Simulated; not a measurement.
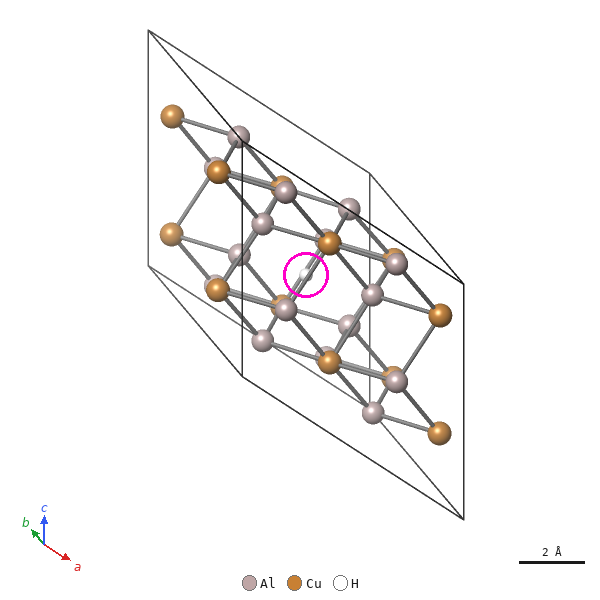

The crystal in a ball-and-stick representation, seen from a general direction. Lines trace the edges of the supercell. The host is Al$_{2}$Cu, in a cell of 24 sites, and the cell is neutral. A ring marks the defect's site.

What kind of defect was put in?

An interstitial hydrogen atom. It has no bonds drawn to it.

The atoms were relaxed in the host's cell with DFT PBE, scalar-relativistic, plane waves, PAW.

Run time: the PBE relaxation behind this (25 atoms in its input) took 1.7 min (wall time) on 4 threads of AMD EPYC 7R43 (Zen 3), with a peak memory of 1.8 GiB. The machine was shared with other jobs. The program was a development build.
